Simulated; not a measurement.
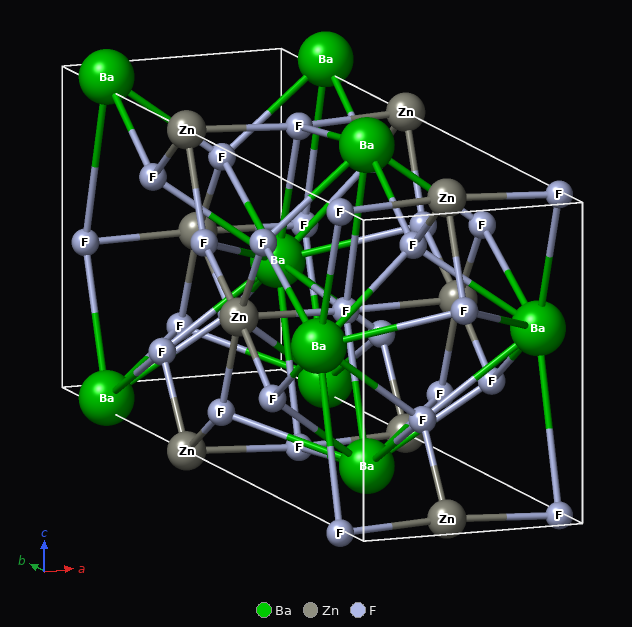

Crystal structure, ball-and-stick style, seen slightly off an axis. Thin lines show the conventional unit cell, with boundary atoms drawn in all their periodic places. Cell: a = 4.25 Å, b = 14.74 Å, c = 5.92 Å, α = 90.00°, β = 90.00°, γ = 90.00°.

Note that this is a measured structure from the Crystallography Open Database, scaled to 104.0 % of the listed volume, and that it hasn't been relaxed. It went into a calculation with the program.

Q: In words:

A: The compound is BaZnF4. The atoms follow space group Cmc2_1 (No. 36); the Bravais lattice is base-centred orthorhombic. Atoms per cell: 24 (4 Ba, 4 Zn, 16 F). Each Ba atom is coordinated by eleven F at about 2.7 to 3.4 Å. Around each Zn lie six F in a distorted octahedral arrangement at about 2.0 to 2.1 Å. By contacts within bonding range, the coordination numbers are F 4 to 5 (mean 4.2). With all bonds counted the structure is a three-dimensional framework. Leaving out the bonds to Ba, what remains is ZnF4 layers parallel to (010).

Method used: unnamed code, DFT, PAW plane waves, PBEsol. It ran with a kinetic-energy cutoff of 420 eV, k-points about 0.26 Å⁻¹ apart, Fermi-Dirac smearing of 0.084 eV, no spin polarisation.

Q: Classify it as metallic or gapped, with the value.

A: An insulator at this level, with a gap of 4.48 eV on the k-mesh.

Q: What are the atomic charges by Bader's partition?

A: Ba +1.71 e; Zn +1.43 e; F -0.79 e.

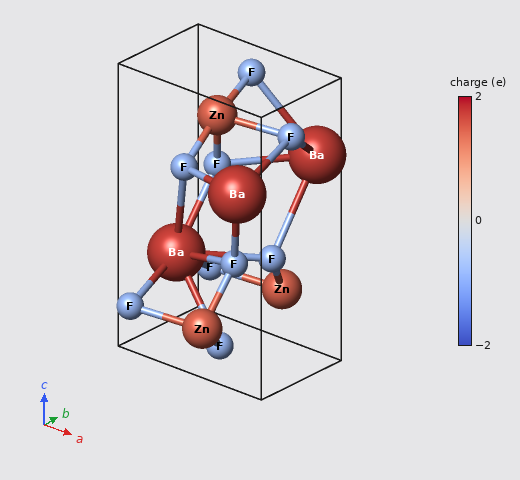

The atoms coloured by those charges. The run's cell of 12 atoms is drawn in a reduced setting, so axes and origin can differ from the first picture.

Q: Are forces and stress small enough to call this relaxed?

A: No. The largest force is 0.12 eV/Å. The pressure is -3.5 GPa, so the cell would contract.

Cost: the run behind this (12 atoms in its input) needed 2.8 min of wall time on one thread (processor not recorded). The program was a development build.
